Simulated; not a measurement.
**Single-point calculation, with input and output: Ta$_{16}$Cu (part 3 of 3)**

Continued. System: Ta$_{16}$Cu (slab, 17 atoms in the cell). Method: DFT PBE+D3(BJ), scalar-relativistic, plane waves, PAW, PAW set soft_1, no spin polarisation; cutoff 420 eV, 5×4×1 k-mesh, Gaussian smearing of 0.1 eV. The structure derives from an entry of the Crystallography Open Database.

Geometry of the input (Å; fractional positions):
```
5.9136  0.0000  0.0000
0.0000  8.3631  0.0000
0.0000  0.0000  21.7004
Ta 0.2500  0.2500  0.1843
Ta 0.2500  0.7500  0.1843
Ta 0.7500  0.2500  0.1843
Ta 0.7500  0.7500  0.1843
Ta 0.0000  0.0000  0.2525
Ta 0.0000  0.5000  0.2525
Ta 0.5000  0.0000  0.2525
Ta 0.5000  0.5000  0.2525
Ta 0.2500  0.2500  0.3251
Ta 0.2500  0.7500  0.3251
Ta 0.7500  0.2500  0.3251
Ta 0.7500  0.7500  0.3251
Ta 0.0000  0.0000  0.3825
Ta 0.0000  0.5000  0.3825
Ta 0.5000  0.0000  0.3825
Ta 0.5000  0.5000  0.3825
Cu 0.2500  0.0500  0.4977
```

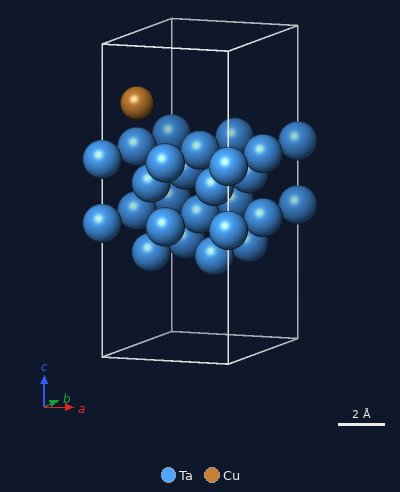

Figure 1. The structure (spheres-only view of the cell of the calculation, with the vacuum cut short, seen slightly off an axis). An atom can appear more than once, as a periodic image.

Log, continued:
```
  k-point 1: bands = ["-108.7334", "-66.2411", "-66.1520", "-66.0081", "-65.4233", "-65.4199", "-65.3875", "-65.3861", "-65.1977", "-65.1721", "-65.1584", "-65.1336", "-65.0313", "-65.0295", "-64.9979", "-64.9961", "-64.9363", "-64.9208", "-64.9040", "-64.8915", "-32.1473", "-32.1457", "-32.1307", "-32.1212", "-32.1091", "-32.1043", "-32.0730", "-32.0332", "-32.0176", "-32.0176", "-32.0083", "-31.9988", "-31.9872", "-31.9268", "-31.9250", "-31.8392", "-31.8321", "-31.8212", "-31.8150", "-31.6727", "-31.6660", "-31.6055", "-31.5473", "-31.5404", "-31.5084", "-31.4989", "-31.4829", "-31.4659", "-31.4468", "-31.4400", "-31.4050", "-31.3782", "-31.3455", "-31.3437", "-31.3415", "-31.3225", "-31.2994", "-31.2733", "-31.2677", "-31.2610", "-31.2355", "-31.2134", "-31.1888", "-31.1763", "-31.1497", "-31.1114", "-31.1070", "-31.0338", "-4.4869", "-3.1371", "-2.3907", "-1.9493", "-1.4751", "-1.3742", "-1.2717", "-1.2197", "-1.1585", "-1.1269", "-1.1101", "-0.5699", "-0.5307", "-0.2895", "-0.1444", "-0.0608", "0.0891", "0.3206", "0.3516", "0.4820", "0.5994", "0.6768", "0.7844", "0.8475", "0.8658", "0.9493", "1.0592", "1.0964", "1.1616", "1.1850", "1.3040", "1.4437", "1.6298", "1.7786", "1.8759", "1.9151", "1.9611", "1.9690", "2.0813", "2.0859", "2.1182", "2.4292", "2.7134", "2.7854", "2.9104", "2.9582", "3.0907", "3.1647", "3.1893", "3.2295", "3.2756", "3.2903", "3.3371", "3.4335", "3.4979", "3.5095", "3.5519", "3.8326", "3.9033", "3.9347", "4.0424", "4.1236", "4.1862", "4.4632", "4.6302", "4.6304", "4.6536", "4.6955", "4.8511"]
  k-point 2: bands = ["-108.7334", "-66.2411", "-66.1520", "-66.0081", "-65.4229", "-65.4202", "-65.3874", "-65.3861", "-65.1970", "-65.1729", "-65.1584", "-65.1336", "-65.0313", "-65.0297", "-64.9979", "-64.9961", "-64.9342", "-64.9224", "-64.9041", "-64.8916", "-32.1365", "-32.1253", "-32.1150", "-32.1118", "-32.0860", "-32.0754", "-32.0727", "-32.0658", "-32.0556", "-32.0337", "-32.0311", "-32.0294", "-31.9697", "-31.9671", "-31.8809", "-31.8798", "-31.8254", "-31.8034", "-31.7696", "-31.7313", "-31.6391", "-31.6386", "-31.5562", "-31.5495", "-31.4973", "-31.4939", "-31.4842", "-31.4809", "-31.3998", "-31.3934", "-31.3797", "-31.3770", "-31.3448", "-31.3412", "-31.3294", "-31.3233", "-31.3156", "-31.3033", "-31.2691", "-31.2647", "-31.2355", "-31.2203", "-31.1840", "-31.1825", "-31.1438", "-31.1334", "-31.0711", "-31.0645", "-3.9503", "-3.9367", "-2.2111", "-2.1675", "-1.2377", "-1.1959", "-1.1333", "-1.1269", "-1.0295", "-1.0166", "-0.9354", "-0.8885", "-0.4556", "-0.4458", "-0.4231", "-0.4074", "0.1491", "0.1653", "0.3921", "0.4646", "0.4847", "0.5029", "0.7848", "0.8458", "0.8694", "0.9807", "1.1309", "1.1494", "1.2598", "1.3550", "1.4548", "1.4741", "1.4843", "1.4942", "1.5443", "1.8590", "1.9279", "2.1030", "2.2690", "2.2956", "2.5079", "2.5296", "2.8384", "2.8474", "2.9357", "3.0377", "3.2481", "3.2565", "3.3097", "3.3466", "3.4330", "3.4361", "3.4442", "3.4819", "3.4853", "3.5413", "3.5849", "3.5919", "3.7223", "3.7263", "3.7712", "4.0044", "4.0233", "4.2436", "4.2470", "4.4741", "4.4768", "4.8273", "4.9144"]
  k-point 8: bands = ["-108.7334", "-66.2411", "-66.1520", "-66.0081", "-65.4130", "-65.4093", "-65.3974", "-65.3971", "-65.1837", "-65.1718", "-65.1594", "-65.1472", "-65.0198", "-65.0182", "-65.0095", "-65.0078", "-64.9283", "-64.9165", "-64.9099", "-64.8973", "-32.0829", "-32.0758", "-32.0469", "-32.0421", "-32.0291", "-32.0018", "-31.9984", "-31.9957", "-31.9940", "-31.9642", "-31.9615", "-31.9571", "-31.8797", "-31.8766", "-31.8587", "-31.8522", "-31.8273", "-31.8150", "-31.7497", "-31.7478", "-31.7198", "-31.7155", "-31.6446", "-31.6418", "-31.5682", "-31.5606", "-31.4939", "-31.4930", "-31.4711", "-31.4692", "-31.3933", "-31.3921", "-31.3853", "-31.3753", "-31.3527", "-31.3415", "-31.3256", "-31.3239", "-31.3004", "-31.2987", "-31.2438", "-31.2345", "-31.2115", "-31.2040", "-31.1709", "-31.1646", "-31.1144", "-31.1088", "-3.0386", "-3.0243", "-2.2146", "-2.2025", "-1.2445", "-1.1893", "-0.5868", "-0.5734", "-0.3182", "-0.2133", "-0.2097", "-0.1001", "-0.0687", "-0.0342", "0.0567", "0.0614", "0.5359", "0.6549", "0.6602", "0.6910", "0.7364", "0.7491", "0.7874", "0.8134", "0.8809", "0.9283", "0.9655", "1.0294", "1.0935", "1.1036", "1.1440", "1.1659", "1.1766", "1.5161", "1.6884", "1.7082", "1.7464", "1.7877", "1.9217", "1.9522", "2.0653", "2.1023", "2.2172", "2.2676", "2.3342", "2.3824", "2.4483", "2.5517", "2.6510", "2.6544", "2.6573", "2.7369", "2.8913", "3.0493", "3.1803", "3.2103", "3.3240", "3.5830", "3.6234", "3.8109", "3.8868", "3.9732", "4.0420", "4.1717", "4.4006", "4.4053", "4.4220", "4.4540", "4.6598"]
```

Key numbers:

| quantity | value |
| --- | --- |
| outcome | converged |
| electrons treated | 227 |
| free energy | −165543.0880 eV |
| work function, top face | 3.93 eV |
| work function, bottom face | 3.68 eV |
| Fermi energy | 2.627 eV |
| gap on the k-point mesh | none (metallic) |
| work function (upper face) | 3.93 eV |
| largest force (length of the vector) | 1.745 eV/Å |
| hardware | 4 threads of Intel Xeon (Granite Rapids), 32 GiB of memory available, shared host |
| wall time | 71 s (CPU time 4.6 min) |
| peak memory | 3.3 GiB |

Notes:

Notes on the run: the exchange-correlation potential is rough where the density is thin. Spin–orbit coupling is left out, which matters for Ta.
